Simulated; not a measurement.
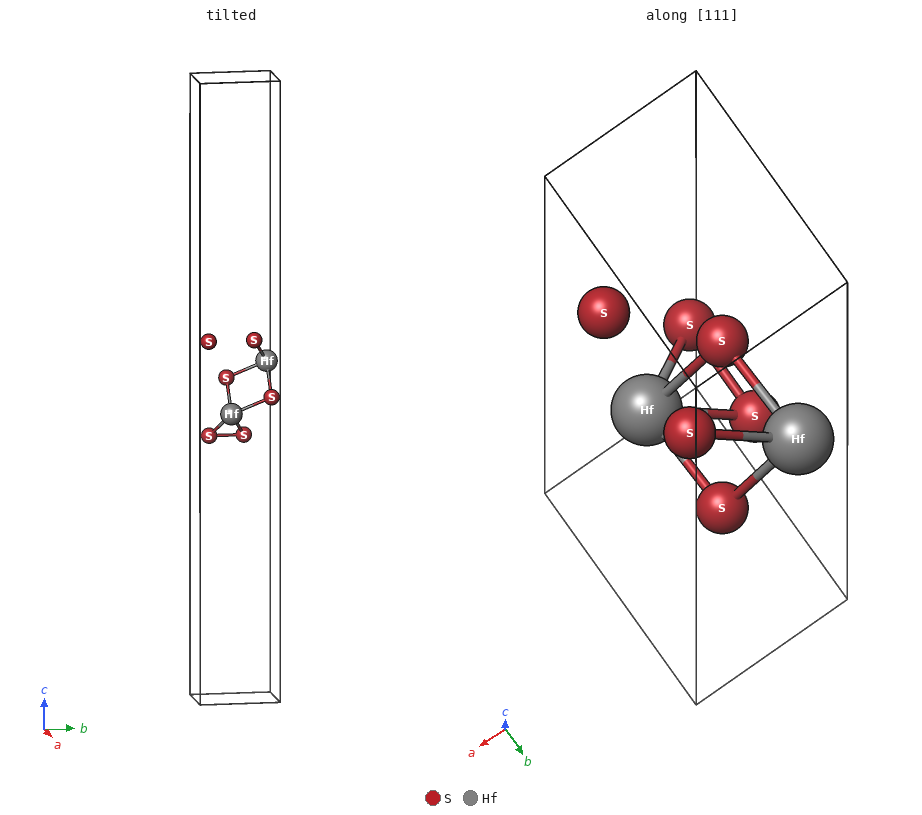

The image is a ball-and-stick drawing of a crystal, viewed slightly off an axis and along [111]. One simulation cell is framed, with atoms on its boundary repeated.

What is this?

- Its composition is HfS3.
- It has 8 atoms to the cell (2 Hf, 6 S).
- Hf is coordinated by eight S. S takes two kinds of site: four a cell with two Hf and one S in a trigonal pyramidal arrangement; two a cell with four Hf. Some metal-metal contacts may not be counted.
- The contacts within bonding distance build HfS3 layers parallel to (001).

The model was built from a structure based on an entry of the Materials Project, from which, or from its relaxed cell, a slab was cut. The cell was then strained or its atoms displaced on purpose. The atoms were relaxed in a fixed cell with DFT PBE+D3(BJ), scalar-relativistic, plane waves, PAW.

The PBE+D3(BJ) relaxation behind this (8 atoms in its input) needed 83 s of wall time on 2 threads (processor not recorded). Command: `dft run input.yaml --threads 2 --pin off --max-ram 6144MiB --backend cpu --events-out ev --progress --plain --runs-dir out`. The program was a development build.
